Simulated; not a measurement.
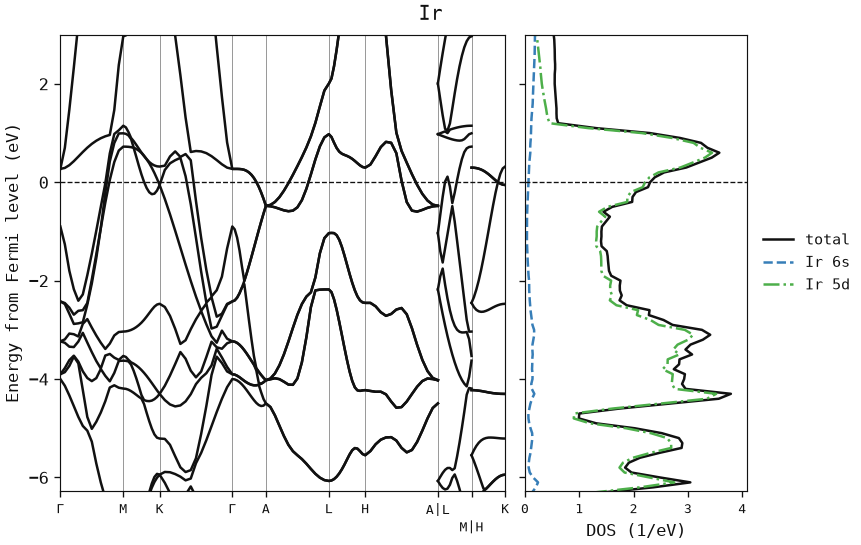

Band structure and density of states. Energies are counted from the Fermi level. The partial curves are projected on Löwdin-orthogonalised atomic shells.

Which Bravais lattice do the labels of the path belong to?

A hexagonal (primitive) lattice: the path Γ–M–K–Γ–A–L–H–A|L–M|H–K runs through the special points of its Brillouin zone.

Calculation on Ir, space group P6_3/mmc, 2 atoms in the cell.

Computed with an electronic-structure code: DFT PBEsol, scalar-relativistic, plane waves, PAW, no spin polarisation, 18×18×10 k mesh, Gaussian smearing of 0.1 eV.

Does this material conduct, going by its bands?

A metal: 5 bands cross the Fermi level along this path.

What carries the states at the Fermi level?

By projected weight, the states within 0.3 eV of the Fermi level are Ir 5d almost alone.

Spin-orbit coupling is left out, which matters for Ir.

The PBEsol single point behind this (2 atoms in its input) needed 62 s of wall time on one thread of Intel Xeon at 2.5 GHz (Skylake/Cascade Lake), with a peak memory of 0.49 GiB. The host was shared, so the time is rough. The program was a development build.
